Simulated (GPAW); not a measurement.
Consider O.

```
O
1.0
     3.00355    0.00000    0.00000
     0.00000    3.77977    0.00000
     0.00000    0.00000    7.79767
O
8
Direct
  0.50000 0.00000 0.07890
  0.00000 0.50000 0.07890
  0.00000 0.00000 0.57890
  0.50000 0.50000 0.57890
  0.00000 0.00000 0.42110
  0.50000 0.50000 0.42110
  0.50000 0.00000 0.92110
  0.00000 0.50000 0.92110
```

Space group Fmmm; a cell that goes back to a database of computed crystals (as listed there, or changed since), not necessarily the ambient phase; not relaxed (largest force 1.2 eV/Å); computed pressure about −2 GPa in this cell.

All numbers below come from Kohn-Sham DFT of a periodic cell, PBE, GPAW PAW data sets (gpaw-data 1.2.1) (GPAW).

### What can the converged valence pseudo-density and electron localisation function tell about the bonding?

O–O (1.23 Å): the density is about 3.5 e/Å³ at the midpoint; the ELF peaks at about 0.80 between the atoms (inside overlapping PAW spheres, so only a guide): a covalent bond.

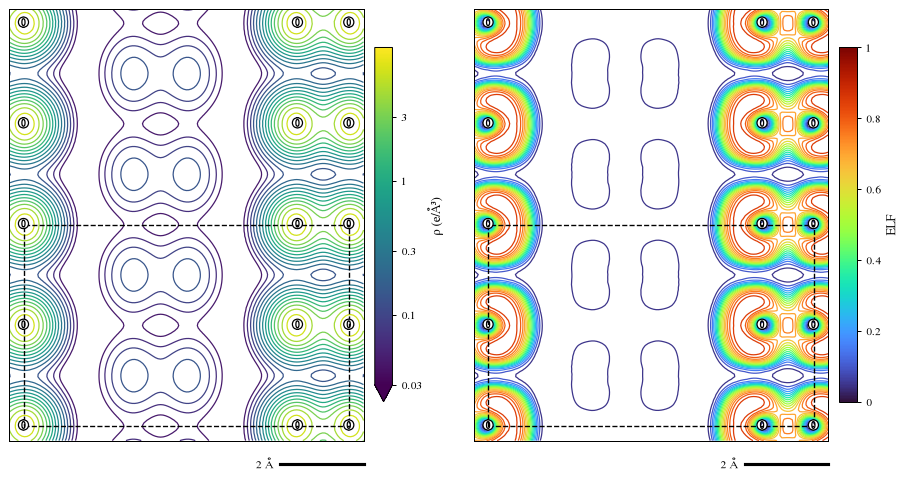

Computed valence pseudo-density and electron localisation function on the (110) plane of the conventional cell, in this order. 

In a PAW calculation such maps are meaningful between the atoms, not at the nuclei.

Timing: the PBE single point behind this (2 atoms in its input) took 2.6 min (wall time) on one thread of Arm Neoverse V2. The host was shared with other jobs.
